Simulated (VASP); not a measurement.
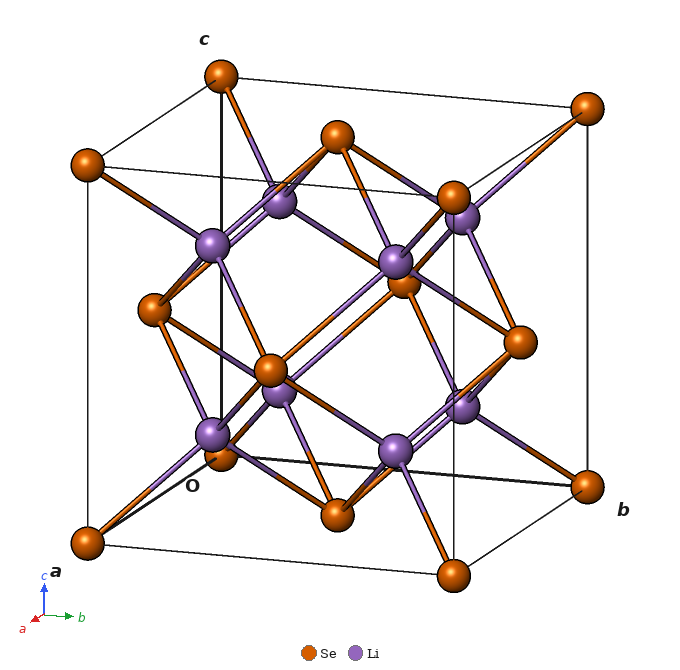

For Li₂Se, the geometry relaxed with VASP Kohn-Sham DFT of a periodic cell, PBE with rVV10, VASP PAW PBE potentials, recommended in VASP 6.6.1: one unit cell is drawn above. Symmetry computed with spglib at a tolerance of 0.002 Å; standard conventional cell.

```
CELL_PARAMETERS angstrom
5.97395 0.00000 0.00000
0.00000 5.97395 0.00000
0.00000 0.00000 5.97395
ATOMIC_POSITIONS crystal
Se 0.00000 0.00000 0.00000
Li 0.25000 0.25000 0.75000
Li 0.25000 0.75000 0.75000
Se 0.00000 0.50000 0.50000
Li 0.25000 0.75000 0.25000
Li 0.25000 0.25000 0.25000
Se 0.50000 0.00000 0.50000
Li 0.75000 0.25000 0.25000
Li 0.75000 0.75000 0.25000
Se 0.50000 0.50000 0.00000
Li 0.75000 0.75000 0.75000
Li 0.75000 0.25000 0.75000
```

What is its point group?

m-3m (Oh), order 48, cubic system: three fourfold axes, four threefold axes, six twofold axes, nine mirror planes, an inversion centre.

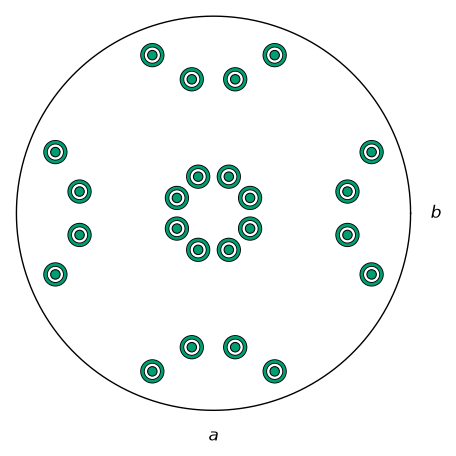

Stereographic projection: filled dots lie in the upper hemisphere, open rings in the lower. The poles are one general form. The c axis points at the viewer.

What does this class allow?

Class m-3m is centrosymmetric, so neither piezoelectric nor pyroelectric; it is not chiral. Its Laue class is m-3m.

Time and hardware: the VASP run behind this (3 atoms in its input) took 2.1 min on one MPI rank of Intel Xeon 6975P-C (Granite Rapids). The command was `mpirun -np 1 vasp_std > vasp.out`. The host was shared with other jobs.
